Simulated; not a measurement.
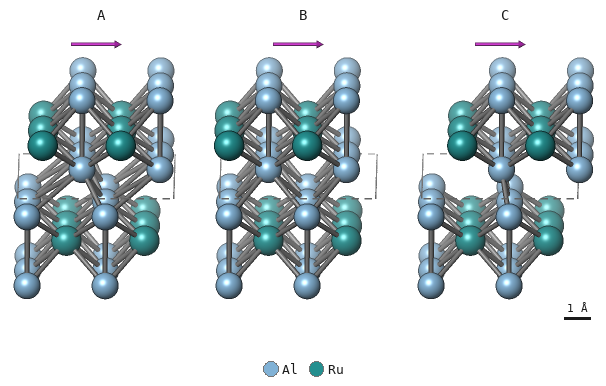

Energy scan for crystalline Al$_{3}$Ru$_{2}$ (I4/mmm), in which the crystal above a cut along the (0 0 1) plane of the conventional cell (between a plane of Al below and one of Al above, 1.60 Å apart) is slid rigidly by fractions of an in-plane lattice vector 3.08 Å long (a generalised stacking fault). One cut stands in each cell, which starts 14.3 Å high; nothing is relaxed, and the dashed outline marks the cut, the arrow on top the direction of slip. Style: ball-and-stick. Shown: the layers on both sides of the cut, from the side, nearly along the cut plane.

Level of theory: DFT r2SCAN, scalar-relativistic, plane waves, PAW. (plane-wave cutoff 500 eV; k-point mesh 15 × 15 × 4; occupations gaussian; smearing width 0.15 eV; no spin polarisation). Energies (free energies at the smearing named) are counted from the relaxed crystal.

Q: Rank the frames from lowest to highest energy.

A: Lowest first: B (the slip 0.00, 0 mJ/m²), A (the slip 0.20, 1334 mJ/m²), C (the slip 0.40, 3730 mJ/m²). Over the whole scan: the curve starts and ends at zero, since a full lattice vector restores the crystal. Its highest computed point is 3730 mJ/m² at slip 0.40 and 0.60. The points are too sparse to place its extrema closely. Relaxation across the fault would lower the values.

Run times: 4 of the runs behind this (r2SCAN single point; inputs of 10 atoms) took 37 s to 1.9 min of wall time each, on 2 threads of Arm Neoverse V2. Launch command: `dft run input.yaml --threads 2 --pin off --max-ram 5120MiB --backend cpu --events-out ev --progress --plain --runs-dir out`. The hosts were shared, and the program was a development build.
